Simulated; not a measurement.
Read the following structure.

```cif
data_structure
_symmetry_space_group_name_H-M 'P 1'
_symmetry_Int_Tables_number 1
_cell_length_a 6.9715
_cell_length_b 6.9715
_cell_length_c 5.6681
_cell_angle_alpha 90.000
_cell_angle_beta 90.000
_cell_angle_gamma 120.000
_cell_volume 238.57
loop_
_atom_site_label
_atom_site_type_symbol
_atom_site_fract_x
_atom_site_fract_y
_atom_site_fract_z
_atom_site_occupancy
In1 In 0.16961 0.83039 0.49908 1
In2 In 0.66078 0.83039 0.49908 1
In3 In 0.16961 0.33922 0.49908 1
In4 In 0.83039 0.66078 0.99908 1
In5 In 0.33922 0.16961 0.99908 1
In6 In 0.83039 0.16961 0.99908 1
Ga1 Ga 0.66667 0.33333 0.49938 1
Ga2 Ga 0.33333 0.66667 0.99938 1
N1 N 0.17696 0.82304 0.88577 1
N2 N 0.64608 0.82304 0.88577 1
N3 N 0.17696 0.35392 0.88577 1
N4 N 0.66667 0.33333 0.84607 1
N5 N 0.33333 0.66667 0.34607 1
N6 N 0.82304 0.64608 0.38577 1
N7 N 0.35392 0.17696 0.38577 1
N8 N 0.82304 0.17696 0.38577 1
```

Interpret the file: composition, symmetry and coordination.

The stoichiometry is In3GaN4. It belongs to space group P6_3mc (No. 186) and has a primitive hexagonal lattice. The cell has 16 atoms, namely 6 In, 2 Ga, 8 N. The polyhedra are InN4 tetrahedra; they share corners. Each In atom has four N in a tetrahedral arrangement at 2.16 to 2.19 Å around it. Around each Ga lie four N in a tetrahedral arrangement at 1.97 to 2.00 Å. Each N is bonded to three In and one Ga in a distorted tetrahedral arrangement (2.16 to 2.19 Å to In, 1.97 to 2.00 Å to Ga). The bonds build a three-dimensional framework.

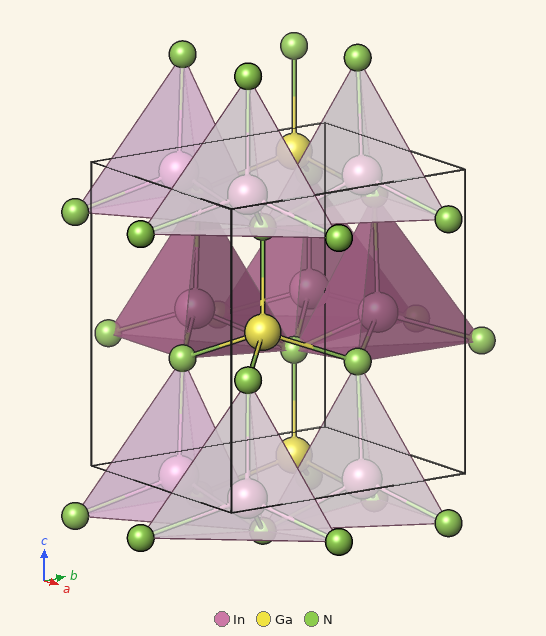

Polyhedral representation of a periodic structure, projected slightly off an axis. The outline marks the conventional unit cell. Some neighbours outside the box are added.

Starting structure: a structure listed in the Materials Project. Earlier steps of the study, as a rule a relaxation of our own, may have changed the cell and positions, so they can lie some per cent off the listed ones. It was the input of a calculation with the program.

At this level of theory the run's own cell isn't at rest (stretched, at -5 GPa), so its distances can differ from those at equilibrium, the more so the softer the solid.

Time and hardware: the r2SCAN single point behind this (16 atoms in its input) needed 24 s of wall time on 4 threads of Intel Xeon Platinum 8488C (Sapphire Rapids), with a peak memory of 1.7 GiB. Launch command: `dft run input.yaml --threads 4 --pin off --max-ram 10240MiB --backend cpu --events-out ev --progress --plain --runs-dir out`. The host was shared with other jobs. The program was a development build.
